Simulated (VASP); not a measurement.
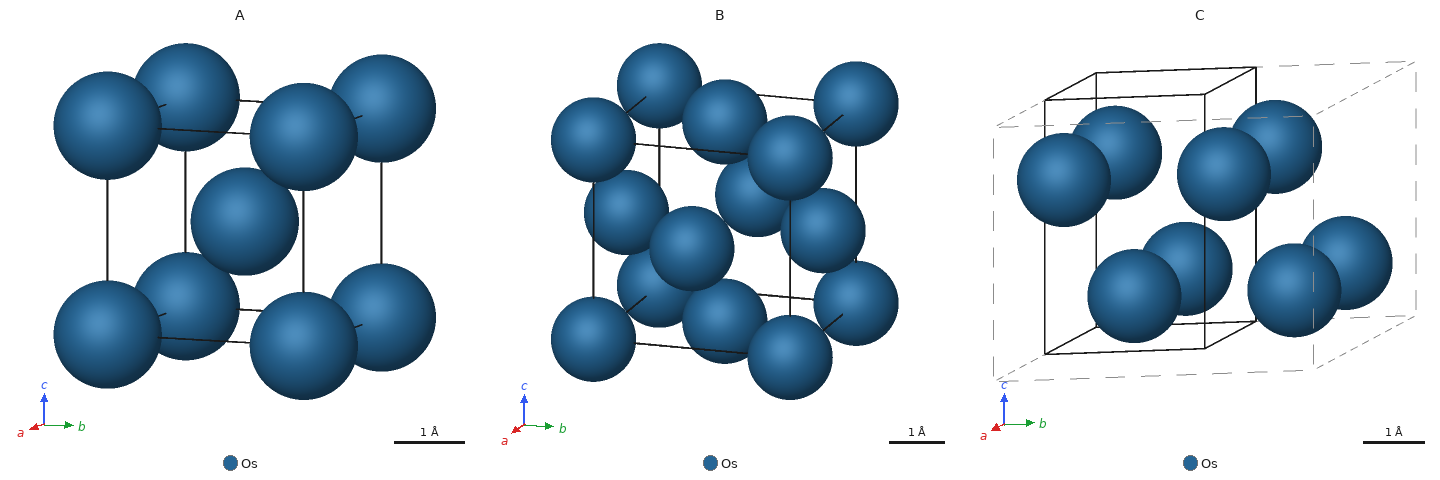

Three structures of Os, each relaxed (cell and atoms) at zero pressure; conventional cells in solid outline, small ones repeated, each panel with its own scale. Alike in all runs: VASP 6.6.1; functional LDA; VASP's PAW LDA potentials, release 64 (Os); cutoff 600 eV; occupations gaussian, width 0.1 eV; no spin polarisation; no spin-orbit coupling.

Name the structure in each panel.

Answer. A: body-centred cubic (W type), Im-3m; B: face-centred cubic (Cu type), Fm-3m; C: hexagonal close-packed (Mg type), P6₃/mmc.

Rank them by energy, lowest first.

Answer. C, then B (+139 meV/atom) and A (+932 meV/atom), static energies at zero smearing.

Collect the results in a table.

Answer.
| panel | space group | E − E(lowest) (meV/atom) | volume (Å³/atom) |
| --- | --- | --- | --- |
| C | P6₃/mmc | 0 | 13.7 |
| B | Fm-3m | 139 | 13.8 |
| A | Im-3m | 932 | 14.2 |

The starts are database entries or structure types tried for this composition, and the most stable form need not be among them.

Caveat: spin-orbit coupling is left out, which matters for Os, if less for volumes and forces than for levels.

Timing: 3 timed runs behind this (LDA cell relaxation) needed 35 s to 4.2 min of wall time each, on one MPI rank of Intel Xeon 6975P-C (Granite Rapids) or Intel Xeon Platinum 8488C (Sapphire Rapids). Launch command: `mpirun -np 1 vasp_std > vasp.out`. The hosts were shared, so the times are rough.
